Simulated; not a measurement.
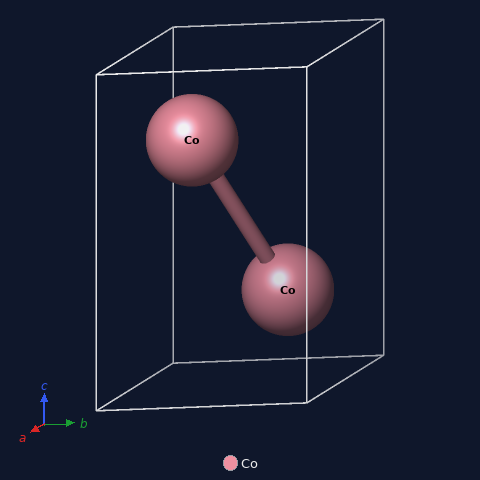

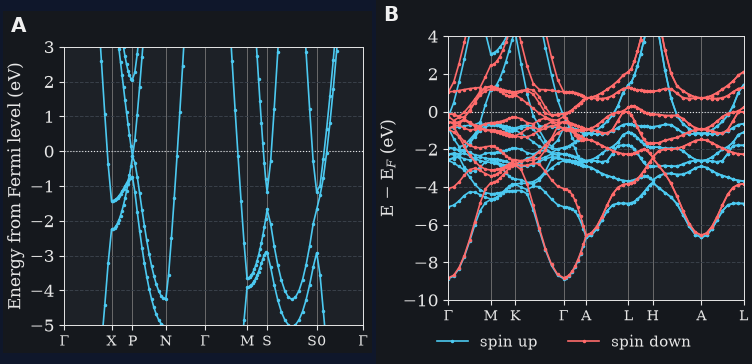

The first picture shows a structure, the second two computed band structures of different materials (energies from the Fermi level, put mid-gap where there is a gap). The structure was calculated with DFT, PBEsol, all-electron PAW with datasets made for the crystal, scalar-relativistic, spin-polarised.

Q: Which plot belongs to the structure shown?

A: B. The structure is Co, space group P6_3/mmc (No. 194), 2 atoms in the cell, and the calculation gives a metal. The other plot: A is Ga, space group I4/mmm (No. 139), 1 atom in the cell (LDA, metal).

Timing: of two timed runs behind this, the shorter needed 15 s of wall time and the longer 86 s, on one thread of Arm Neoverse V1 or Arm Neoverse V2. The hosts were shared, so the times are rough. The program was a development build.
